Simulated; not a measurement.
## Energy of I along an even scaling of the cell

System: I (I4/mmm, 1 atom in the cell).
Method: Kohn-Sham DFT of a periodic cell, PBE, all-electron LAPW, scalar-relativistic, no spin polarisation.

The 7 runs differ only in the geometry, by an even scaling of the cell at fixed fractional positions. The structure derives from a Materials Project entry.

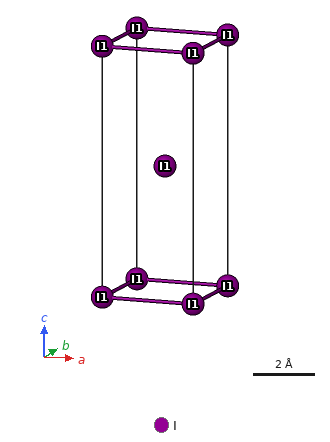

Figure 1. The structure of run 4 (ball-and-stick view of the cell 2 times as large as that of the calculation, set on its symmetry axes, seen slightly off an axis; atoms are numbered from 1 in the order of the input).

**Input of run 4**
```yaml
crystal:
  lattice:
    - [-1.617456, 1.617456, 4.264808]
    - [1.617456, -1.617456, 4.264808]
    - [1.617456, 1.617456, -4.264808]
  atoms:
    - { symbol: I, position: [0.0, 0.0, 0.0] }
kpoints:
  mp_grid: { grid: [11, 11, 11] }
scf:
  occupations: { method: fermi_dirac, width: 0.05 }
hamiltonian:
  xc: pbe
  pseudopotentials: { kind: all_electron, lapw: { basis_error: 0.0005 } }
output:
  forces: true
  stress: true
  eigenvalues: true
```

Command:
```bash
dft run input.yaml --threads 1 --pin off --max-ram 2560MiB --backend cpu --events-out ev --progress --plain --runs-dir out
```

Lattice vectors (Å) and fractional positions of run 4:
```
  -1.617456    1.617456    4.264808
   1.617456   -1.617456    4.264808
   1.617456    1.617456   -4.264808
I   0.000000  0.000000  0.000000
```

Run 2 differs from it as follows:
```diff
-    - [-1.617456, 1.617456, 4.264808]
-    - [1.617456, -1.617456, 4.264808]
-    - [1.617456, 1.617456, -4.264808]
+    - [-1.5955958068, 1.5955958068, 4.2071683937]
+    - [1.5955958068, -1.5955958068, 4.2071683937]
+    - [1.5955958068, 1.5955958068, -4.2071683937]
```

**Results, with one run withheld**

```csv
run,volume per atom (Å³),"free energy per atom, from the lowest run given (meV)",pressure (GPa)
1,41.952,15.73,1.84
2,42.845,?,?
3,43.737,2.19,0.65
4,44.630,0.00,0.15
5,45.522,0.40,−0.28
6,46.415,3.08,−0.67
7,47.308,7.76,−1.01
```

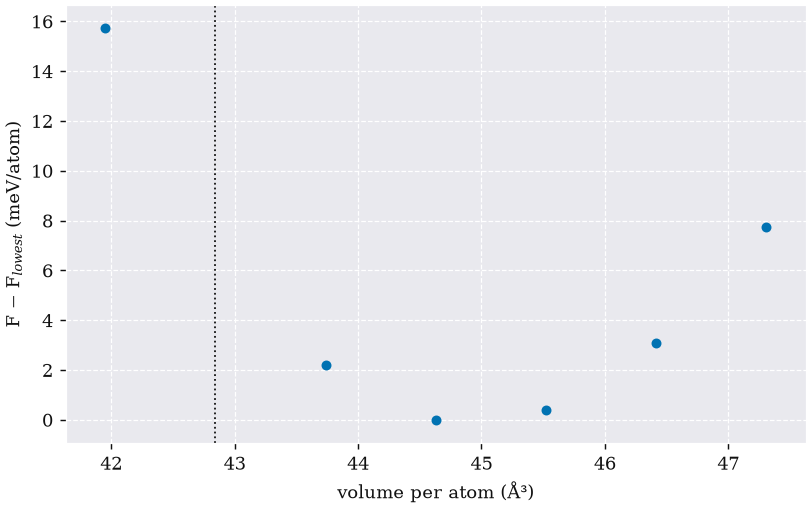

Figure 2. Free energy per atom of the runs given; the dotted line marks run 2.

What should run 2 give?

A cubic polynomial in V^(−2/3) (the Birch–Murnaghan form), fitted to the 6 runs given, misses them by under 0.01 meV per atom. With x = V^(−2/3) − 0.07920 Å⁻², it reads F = −0.12931 + 160.66 x + 1.1278e+06 x² + 9.4807e+06 x³ (meV per atom). At run 2 it gives 7.30 meV per atom, and the run itself gives 7.30. The slope of the fit gives a pressure −dF/dV of 1.20 GPa there, and the run prints 1.20 GPa. The fit has its minimum at 44.926 Å³ per atom, where V d²F/dV² gives 22.3 GPa. Cell shape and fractional positions are held, so this is the stiffness under even scaling; the relaxed bulk modulus wasn't computed and can be far lower in a crystal of layers, chains or molecules like this one.

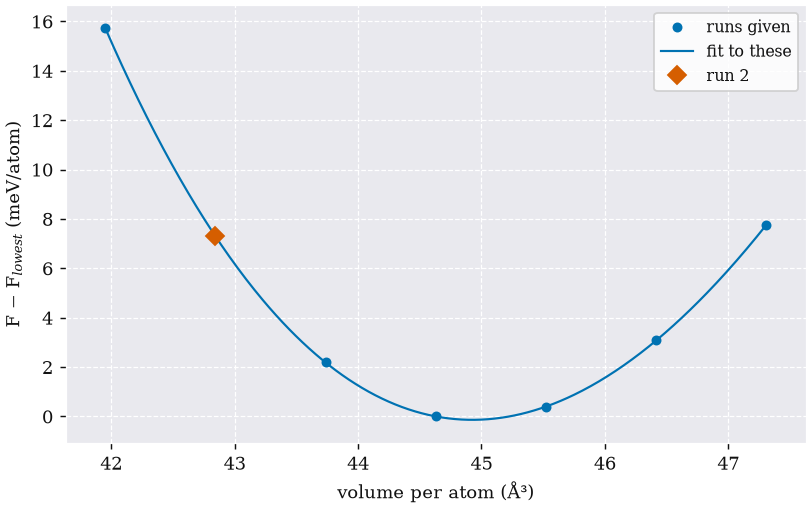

Figure 3. The fit and the withheld run.

**Output, shortened to warnings, some set-up lines, iterations and results (run 2)**
```
Basis set: ecut = 181.8021523052804 eV, 245 PW (Γ), FFT grids on a1+a3, a2+a3, a3, exchange–correlation at level 2
Symmetry: 16 space group operations
k-points: 126 of 1331
Initial density: superposition of atomic densities (chi_scale 0.1, normalization cell)
[...]
SCF iter   1: F=—  HF=-193641.807372 eV  |F-HF|=—  |Δ(HF+E_count)|=         —  Δρ=7.78e-3  dr2=3.94e-2  ethr=1.59e-4  ⟨swp⟩=3.0  Hψ=14187  notcnv=0
SCF iter   2: F=—  HF=-193641.781980 eV  |F-HF|=—  |Δ(HF+E_count)|=   2.54e-2  Δρ=2.62e-3  dr2=4.22e-3  ethr=1.58e-4  ⟨swp⟩=3.0  Hψ=6992  notcnv=0  defer=1
SCF iter   3: F=—  HF=-193641.779288 eV  |F-HF|=—  |Δ(HF+E_count)|=   2.69e-3  Δρ=2.69e-4  dr2=2.21e-5  ethr=8.84e-8  ⟨swp⟩=2.0  Hψ=10802  notcnv=0
SCF iter   4: F=—  HF=-193641.779783 eV  |F-HF|=—  |Δ(HF+E_count)|=         —  Δρ=3.22e-5  dr2=4.17e-7  ethr=8.84e-8  ⟨swp⟩=3.0  Hψ=6172  notcnv=0
SCF iter   5: F=—  HF=-193641.779764 eV  |F-HF|=—  |Δ(HF+E_count)|=   1.91e-5  Δρ=1.51e-5  dr2=1.01e-7  ethr=1.67e-9  ⟨swp⟩=3.0  Hψ=6142  notcnv=0
SCF iter   6: F=—  HF=-193641.779761 eV  |F-HF|=—  |Δ(HF+E_count)|=   3.41e-6  Δρ=5.81e-6  dr2=1.19e-8  ethr=4.04e-10  ⟨swp⟩=3.0  Hψ=6297  notcnv=0
SCF iter   7: F=-193641.779760 eV  HF=-193641.779760 eV  |F-HF|=2.12e-8  |Δ(HF+E_count)|=   7.29e-7  Δρ=9.88e-7  dr2=3.77e-10  ethr=4.77e-11  ⟨swp⟩=3.0  Hψ=6189  notcnv=0
SCF 1 converged in 7 iterations: F = -193641.779760 eV  dr2 = 3.77e-10
the search or the solves at the SCF's close seem to have found levels that the self-consistency loop had missed (the run counts 1). By its estimate they hold under 1e-12 electrons; where the run keeps them, the occupations were computed again with them
SCF converged after 7 iterations
Free energy (F): -193641.779760 eV
Harris-Foulkes:  -193641.779760 eV  (|F-HF|=2.12e-8)
Internal energy: -193641.773867 eV  (E = F + TS)
E sigma→0 (E₀):  -193641.776814 eV
Entropy (-TS):   -0.005893 eV (-5.893 meV/atom)
Fermi energy:    6.994245 eV
--- Per-component energies (eV) ---
  E_band       = -1403.171632
  E_kinetic    = 204944.638343
  E_xc         = -4939.833405
  E_electrostatic = -393646.578805  (all electrons and nuclei)
  E_smearing   = -0.005893  (= −TS)
  E_closure    = 0.000000  (closes the sum)
  E_atoms      = -193640.378522  (free atoms, spherical and without spin; not in F)
  Σ components = -193641.779760   (vs F -193641.779760, Δ=0.00e0)
  Basis errors (estimates in eV, not in F): energy 2.5e-4 per atom: plane waves 2.3e-4 (1.2e-4 summed), levels above the bands 2.4e-95, relativity 2.6e-9, radial functions 1.7e-5, core shells 1.1e-9; eigenvalues (radial functions only) 4.8e-6; not estimated: angular momenta, meshes, grids; target …
--- Forces (eV/Å), atoms counted from 1 ---
  atom   1  I      0.00000000     0.00000000     0.00000000
  max |Σ_I F_I| component: 4.93e-32 eV/Å
--- Stress (GPa, compression-positive) ---
        1.704623      -0.000000       0.000000
       -0.000000       1.704623       0.000000
        0.000000       0.000000       0.204229
  P = ⅓ Tr σ = 1.2045 GPa (12.045 kbar)
```

Notes: The cell holds an odd number of electrons but the run has no spin polarisation.

Time and hardware: 7 timed runs behind this (PBE single point) needed 11 to 14 s of wall time each (median 13 s), on one thread of Arm Neoverse V1. The hosts were shared, so the times are rough. The program was a development build.
